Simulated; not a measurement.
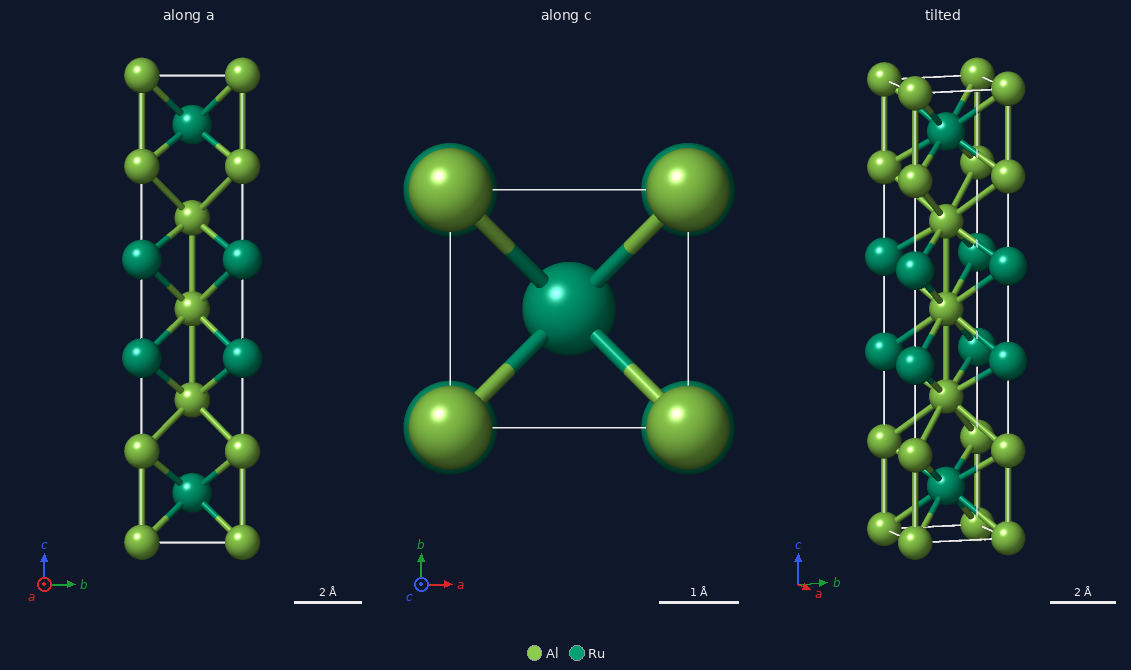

The crystal in a ball-and-stick representation, seen along the a axis, along the c axis and slightly off an axis. The conventional unit cell is drawn as a box.

Which compound is drawn?

Al₃Ru₂. The cell holds 6 Al, 4 Ru, counting shared atoms by their share.

To which lattice type does it belong?

Body-centred tetragonal.

Which space group does it belong to?

I4/mmm (No. 139), with Al on 2a, Al on 4e and Ru on 4e.

Provenance: a structure listed in the Materials Project. Later steps of the study changed the cell or its atoms. The atoms were relaxed in a fixed cell with DFT r2SCAN, scalar-relativistic, plane waves, PAW.

At this level of theory the run's own cell isn't at rest (compressed, at 10 GPa), so its distances can differ from those at equilibrium, the more so the softer the solid.

Time and hardware: the r2SCAN relaxation behind this (10 atoms in its input) needed 3.7 min on one thread of Arm Neoverse V2, with a peak memory of 0.92 GiB. The host was shared with other jobs. The program was a development build.
